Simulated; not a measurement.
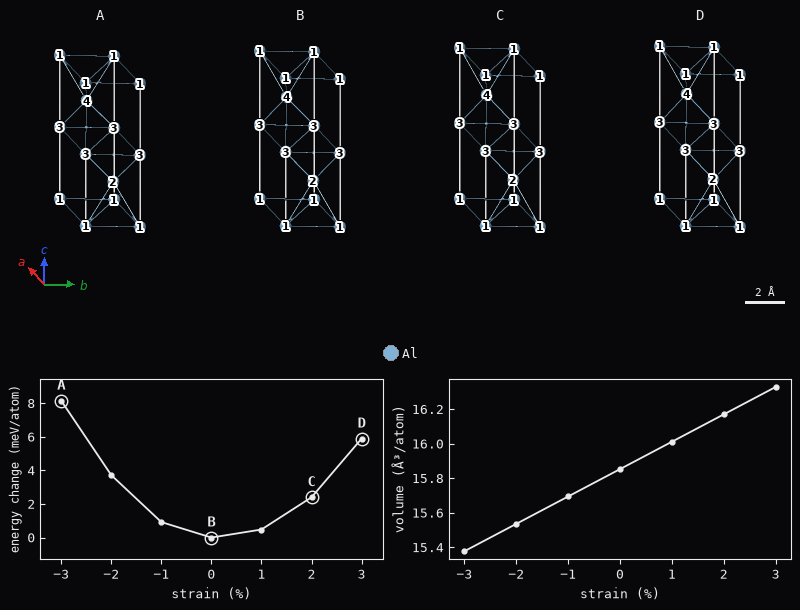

Members of a series of calculations on solid Al (set up in P6_3/mmc), marked on the first curve. Style: ball-and-stick. Shown: the cell of the calculation, from a free direction.

Theory: DFT PBE+D3(BJ), scalar-relativistic, plane waves, PAW. Settings: plane-wave cutoff 420 eV; k-point mesh 21 × 21 × 6; occupations gaussian; smearing width 0.1 eV; no spin polarisation.

Q: Which kind of strain is it, and how does the structure respond?

A: Strain along c alone, the other axes held, atoms relaxed. A (strain −3.0 %): energy change 8.2 meV/atom, volume 15.38 Å³ per atom. B (strain 0.0 %): energy change 0.0 meV/atom, volume 15.85 Å³ per atom. C (strain 2.0 %): energy change 2.4 meV/atom, volume 16.17 Å³ per atom. D (strain 3.0 %): energy change 5.9 meV/atom, volume 16.33 Å³ per atom. The rest compares A with D. Cell: a = b unchanged at 2.815 Å, c 8.965 → 9.519 Å (+6.2 %). Volume +6.2 %. Among the bonded contacts that change: Al–Al 2.768 → 2.882 Å.

Run times: 7 of the runs behind this (PBE+D3(BJ) single point; inputs of 4 atoms) took 10 to 13 s of wall time each (median 11 s), on one thread of Arm Neoverse V2. The hosts were shared, and the program was a development build.
